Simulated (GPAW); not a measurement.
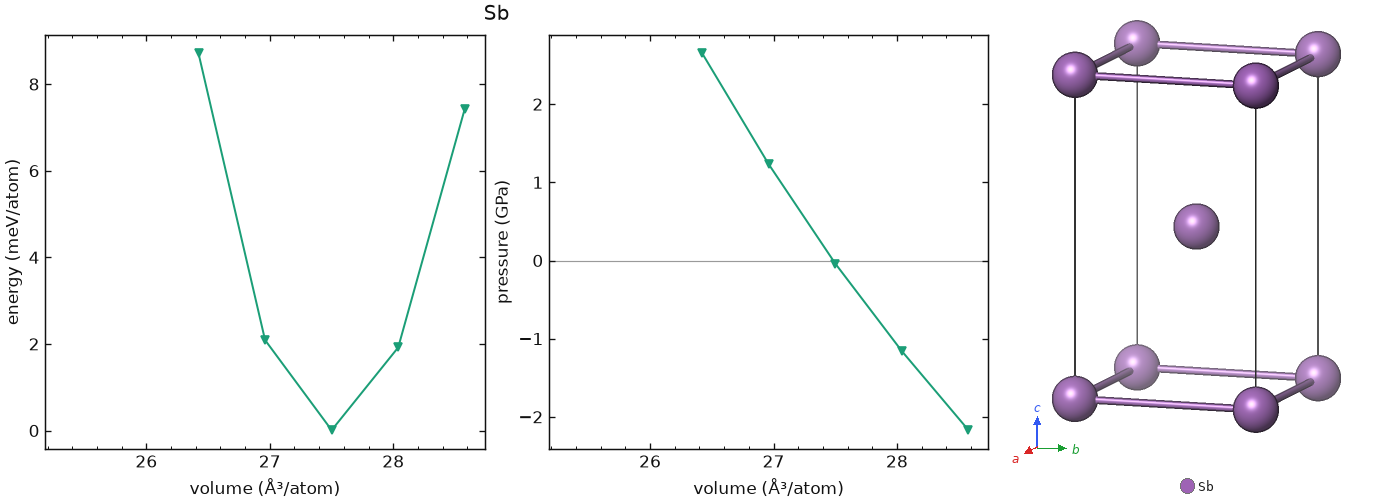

The plot gives the computed energy and pressure against volume for Sb, space group I4/mmm (No. 139). The conventional cell is drawn beside the plot.

Cell as given: a = 3.511 Å, b = 3.511 Å, c = 3.511 Å, α = 126.63°, β = 126.63°, γ = 78.85°; 1 atom.

Calculation (GPAW 26.7.0): PAW DFT in plane waves, on a grid or in atomic orbitals, no spin polarisation; energies at scaled volumes of the given cell, shape and fractions fixed, counted from the fit's minimum, third-order Birch-Murnaghan fit. Level: r2SCAN.

| setting | value |
| --- | --- |
| k mesh | 10×10×10 |
| occupations | Fermi–Dirac |
| smearing width | 0.05 eV |
| potentials | GPAW PAW data sets (gpaw data 1.2.1) |
| wave cutoff | 600 eV |
| program settings | basis pw |

The points at volume 25.34 Å³/atom and 25.88 Å³/atom are left out of the plot. What values does the calculation give there?

```tsv
volume (Å³/atom)	energy (meV/atom)	pressure (GPa)
25.34	37.79	6.03
25.88	20.41	4.25
```

Note: the atomic fractions, and in a volume scan the shape, are frozen while scaling, which makes layered, chain and framework solids too stiff.

Timing: the r2SCAN equation of state behind this took 9.2 min (wall time) on one thread of Arm Neoverse V2. The host was shared, so the time is rough.
